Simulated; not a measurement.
# EuNiGe3 (I4mm): a series of runs, part 2 of 2

Earlier steps stand in the parts before.

### 3 Relaxation of cell and atoms, BLYP+D3(BJ), collinear spin, ferromagnetic start

The input, input.yaml:

```yaml
crystal:
  lattice:
    - [-2.16576158, 2.16576158, 4.90647987]
    - [2.16576158, -2.16576158, 4.90647987]
    - [2.16576158, 2.16576158, -4.90647987]
  atoms:
    - { symbol: Eu, position: [0.00163299, 0.00163299, 0.0], spin: 7.0 }
    - { symbol: Ge, position: [0.58318451, 0.58318451, 0.0] }
    - { symbol: Ge, position: [0.74737291, 0.24737291, 0.5] }
    - { symbol: Ge, position: [0.24737291, 0.74737291, 0.5] }
    - { symbol: Ni, position: [0.34593768, 0.34593768, 0.0], spin: 1.0 }
hamiltonian:
  xc: blyp
  pseudopotentials: { kind: paw }
  dispersion: d3bj
magnetization:
  spin_polarized: true
kpoints:
  mp_grid: { grid: [9, 9, 9] }
scf:
  occupations: { method: fermi_dirac, width: 0.05 }
output:
  forces: true
  stress: true
  write_density: true
  write_potential: true
  elf: true
  volumetric_format: npy
relax:
  f_tol: 0.01
  max_steps: 40
  cell: { stress_tol: 0.05 }
```

Potentials or basis: built-in PAW.

The run is started by

```
dft run input.yaml --threads 2 --pin off --max-ram 5632MiB --backend cpu --events-out ev --progress --plain --runs-dir out
```

Wall time 1.7 min (2 threads of Intel Xeon 6975P-C (Granite Rapids), shared host); peak memory 0.83 GiB.

Results (log left out):

```
Free energy                  : -27557.8731 eV
Relaxed volume               : 18.36 Å³/atom
Relaxed cell                 : a = 5.778 Å, b = 5.778 Å, c = 5.778 Å, α = 136.01°, β = 136.01°, γ = 63.97°
Space group after relaxing   : I4mm (No. 107)
Energy gained by relaxing    : 0.3 meV/atom
Ionic steps                  : 4
Pressure after relaxing      : 0.0 GPa
Largest force after relaxing : 0.009 eV/Å
Band gap on the k mesh       : none (metal or under the smearing width)
Net moment                   : 6.76 μB per cell
Absolute moment              : 6.94 μB per cell
Site moments                 : Eu +6.70; Ge -0.01; Ni -0.02 μB
```

Forces on the atoms (eV/Å):
```
Eu   0.000  0.000 -0.009
Ge   0.000  0.000  0.003
Ge   0.000  0.000  0.003
Ge   0.000  0.000  0.003
Ni   0.000  0.000  0.001
```

Step by step:
```csv
step,energy change (eV),largest force (eV/Å),volume (Å³)
1,0.0000,0.1444,92.06
2,-0.0011,0.0639,91.92
3,-0.0014,0.0092,91.81
4,-0.0013,0.0092,91.81
```

Final structure:
```yaml
crystal:
  lattice:
    - [-2.16414, 2.16414, 4.90085]
    - [2.16414, -2.16414, 4.90085]
    - [2.16414, 2.16414, -4.90085]
  atoms:
    - { symbol: Eu, position: [0.00200, 0.00200, 0.00000] }
    - { symbol: Ge, position: [0.58210, 0.58210, 0.00000] }
    - { symbol: Ge, position: [0.74743, 0.24743, 0.50000] }
    - { symbol: Ge, position: [0.24743, 0.74743, 0.50000] }
    - { symbol: Ni, position: [0.34654, 0.34654, 0.00000] }
```

Levels at points of the mesh, in eV from the Fermi level:
Spin up:
| k point | band 39 | band 40 | band 41 | band 42 | band 43 | band 44 | band 45 | band 46 |
| --- | --- | --- | --- | --- | --- | --- | --- | --- |
| (0.00, 0.00, 0.00) | -0.40 | -0.35 | -0.33 | 0.11 | 0.58 | 0.58 | 1.28 | 2.95 |
Spin down:
```tsv
k point	band 32	band 33	band 34	band 35	band 36	band 37	band 38	band 39
(0.00, 0.00, 0.00)	-2.19	-1.57	-1.57	0.15	0.15	0.27	1.47	3.59
```

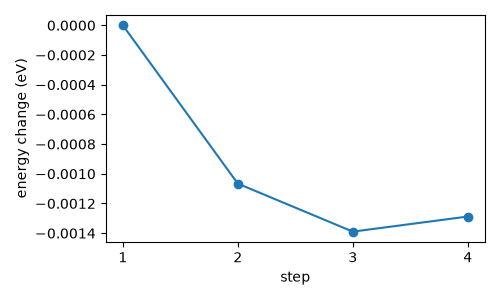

Energy along the run.

Axes a, b and c in the maps are those of the conventional cell.

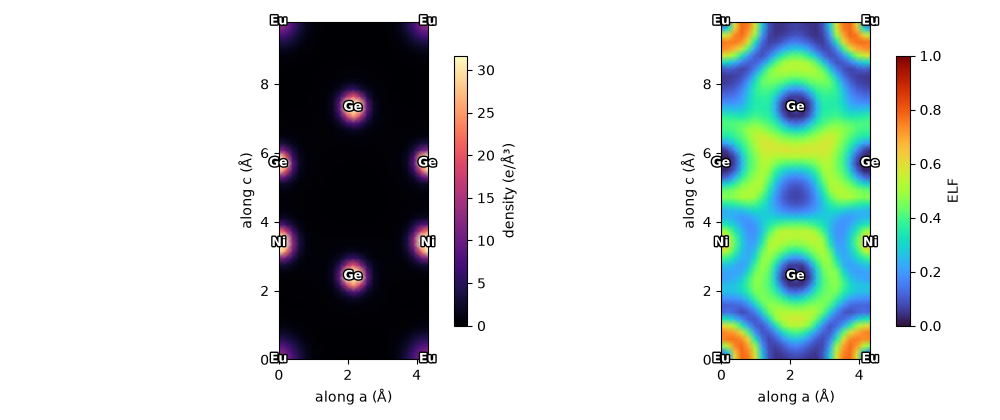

Density (left) and ELF (right) in the ac plane at y = 0.000 (fractional), which holds Eu and Ge and Ni. Only atoms in the plane are labelled; the density scale stops at 31.68 e/Å³. Both are smooth PAW fields of the valence electrons: close to the nuclei they are not physical.

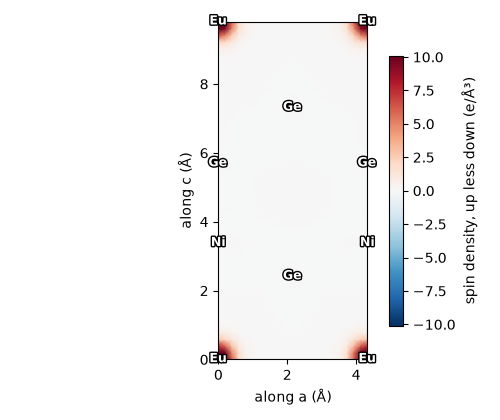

Spin density in the ac plane at y = 0.000 (fractional), which holds Eu and Ge and Ni.

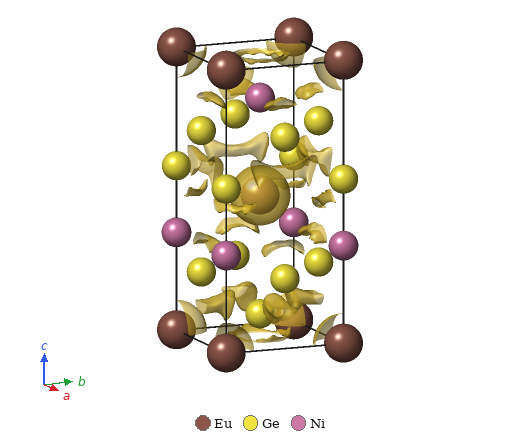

Surface of ELF = 0.52, just under the lower of the main maxima, in one cell; it is cut at the cell's faces.

The highest ELF values outside the cores: 0.59 beside Ge, off the lines to its neighbours, 1.3 Å from Ge; 0.58 on the Ge–Ge line, 1.3 Å from Ge; 0.57 between the atoms, 1.4 Å from Ge.

Caveat: the plane-wave basis is chosen anew once the cell has moved, so the energies of steps on either side of that aren't comparable; spin-orbit coupling is left out, which moves the levels of the heavy elements; without U or exact exchange the open f shell lies at the Fermi level, which spoils levels, moments and volumes.

### 4 Relaxation of cell and atoms, BLYP+D4, collinear spin, ferromagnetic start

Changes to input.yaml since step 3:

```diff
@@ -14,3 +14,3 @@
   pseudopotentials: { kind: paw }
-  dispersion: d3bj
+  dispersion: d4
 magnetization:
@@ -24,6 +24,2 @@
   stress: true
-  write_density: true
-  write_potential: true
-  elf: true
-  volumetric_format: npy
 relax:
```

The run is started by

```
dft run input.yaml --threads 2 --pin off --max-ram 5632MiB --backend cpu --events-out ev --progress --plain --runs-dir out
```

Wall time 2.4 min (2 threads of Intel Xeon 6975P-C (Granite Rapids), shared host); peak memory 0.82 GiB.

Results (log left out):

```yaml
Free_energy: -27556.7655 eV
Relaxed_volume: 18.88 Å³/atom
Relaxed_cell: a = 5.831 Å, b = 5.831 Å, c = 5.831 Å, α = 135.99°, β = 135.99°, γ = 63.99°
Space_group_after_relaxing: I4mm (No. 107)
Energy_gained_by_relaxing: 3.2 meV/atom
Ionic_steps: 6
Pressure_after_relaxing: 0.0 GPa
Net_moment: 6.76 μB per cell
Absolute_moment: 6.95 μB per cell
Site_moments: Eu +6.71; Ge -0.01; Ni -0.02 μB
```

The path:
```tsv
step	energy change (eV)	largest force (eV/Å)	volume (Å³)
1	0.0000	0.1523	92.06
2	-0.0142	0.0669	94.26
3	-0.0147	0.0352	94.39
4	-0.0148	0.0101	94.40
5	-0.0148	0.0012	94.40
6	-0.0158	0.0012	94.40
```

Final structure:
```cif
data_structure
_symmetry_space_group_name_H-M 'P 1'
_symmetry_Int_Tables_number 1
_cell_length_a 5.8307
_cell_length_b 5.8307
_cell_length_c 5.8307
_cell_angle_alpha 135.991
_cell_angle_beta 135.991
_cell_angle_gamma 63.995
_cell_volume 94.40
loop_
_atom_site_label
_atom_site_type_symbol
_atom_site_fract_x
_atom_site_fract_y
_atom_site_fract_z
_atom_site_occupancy
Eu1 Eu 0.00252 0.00252 0.00000 1
Ge1 Ge 0.58173 0.58173 0.00000 1
Ge2 Ge 0.74758 0.24758 0.50000 1
Ge3 Ge 0.24758 0.74758 0.50000 1
Ni1 Ni 0.34609 0.34609 0.00000 1
```

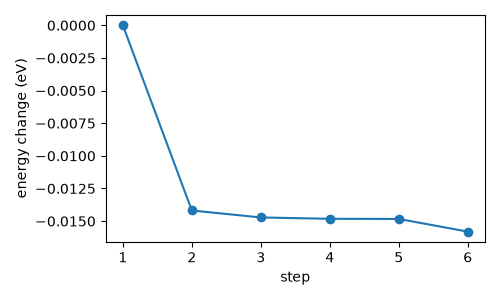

Energy along the run.

Caveat: the plane-wave basis is chosen anew once the cell has moved, so the energies of steps on either side of that aren't comparable; spin-orbit coupling is left out, which moves the levels of the heavy elements; without U or exact exchange the open f shell lies at the Fermi level, which spoils levels, moments and volumes. Zero-point motion and thermal expansion aren't in these numbers.

### 5 Single point, PBE, collinear spin, ferromagnetic start

Changes to input.yaml since step 4:

```diff
@@ -12,5 +12,4 @@
 hamiltonian:
-  xc: blyp
+  xc: pbe
   pseudopotentials: { kind: paw }
-  dispersion: d4
 magnetization:
@@ -20,3 +19,3 @@
 scf:
-  occupations: { method: fermi_dirac, width: 0.05 }
+  occupations: { method: gaussian, width: 0.015 }
 output:
@@ -24,5 +23,2 @@
   stress: true
-relax:
-  f_tol: 0.01
-  max_steps: 40
-  cell: { stress_tol: 0.05 }
+  eigenvalues: true
```

The run is started by

```
dft run input.yaml --threads 2 --pin off --max-ram 5632MiB --backend cpu --events-out ev --progress --plain --runs-dir out
```

Run time: 35 s. Hardware: 2 threads of Intel Xeon 6975P-C (Granite Rapids), shared host; peak memory 0.79 GiB.

It converged, with:

| Property | Result |
| --- | --- |
| Free energy | -27493.8410 eV |
| Pressure | 1.8 GPa |
| Largest force | 0.122 eV/Å |
| Band gap on the k mesh | none (metal or under the smearing width) |
| Net moment | 6.78 μB per cell |
| Absolute moment | 6.97 μB per cell |
| Site moments | Eu +6.69; Ge -0.01; Ni -0.02 μB |

Forces in eV/Å, atoms in the order of the input:
```
Eu   0.000  0.000  0.016
Ge   0.000  0.000 -0.122
Ge   0.000  0.000  0.017
Ge   0.000  0.000  0.017
Ni   0.000  0.000  0.071
```

Stress tensor (GPa, compression positive):
```
1.86 0.00 0.00
0.00 1.86 0.00
0.00 0.00 1.72
```

Levels at points of the mesh, in eV from the Fermi level:
Spin up:
| k point | band 38 | band 39 | band 40 | band 41 | band 42 | band 43 | band 44 | band 45 | band 46 | band 47 |
| --- | --- | --- | --- | --- | --- | --- | --- | --- | --- | --- |
| (0.00, 0.00, 0.00) | -0.36 | -0.35 | -0.31 | -0.29 | 0.08 | 0.58 | 0.58 | 1.10 | 2.96 | 3.88 |
Spin down:
```
           k point  band 31  band 32  band 33  band 34  band 35  band 36  band 37  band 38  band 39  band 40
(0.00, 0.00, 0.00)    -2.22    -2.17    -1.57    -1.57     0.16     0.16     0.27     1.33     3.66     3.93
```

Caveat: spin-orbit coupling is left out, which moves the levels of the heavy elements; without U or exact exchange the open f shell lies at the Fermi level, which spoils levels, moments and volumes.

### 6 Overview

```csv
task,level,cell,smearing,gap on the mesh (eV),pressure (GPa),moment (μB),V0 (Å³/atom),largest force (eV/Å)
relaxation of cell and atoms,revPBE+D4,relaxed,fermi-dirac 0.05 eV,none,0.0,6.76,18.20,-
relaxation of cell and atoms,BLYP+D3(BJ),relaxed,fermi-dirac 0.05 eV,none,0.0,6.76,18.36,0.01
relaxation of cell and atoms,BLYP+D4,relaxed,fermi-dirac 0.05 eV,-,0.0,6.76,18.88,-
single point,PBE,as given,gaussian 0.015 eV,none,1.8,6.78,-,0.12
```

Alike in all rows: potentials or basis built-in PAW; spin collinear, ferromagnetic start; k mesh 9 × 9 × 9; cutoff (eV) 420.

Caveats: spin-orbit coupling is left out, which moves the levels of the heavy elements; without U or exact exchange the open f shell lies at the Fermi level, which spoils levels, moments and volumes; the plane-wave basis is chosen anew once the cell has moved, so the energies of steps on either side of that aren't comparable (some runs).

Absolute energies hang on the potentials; compare differences alone.
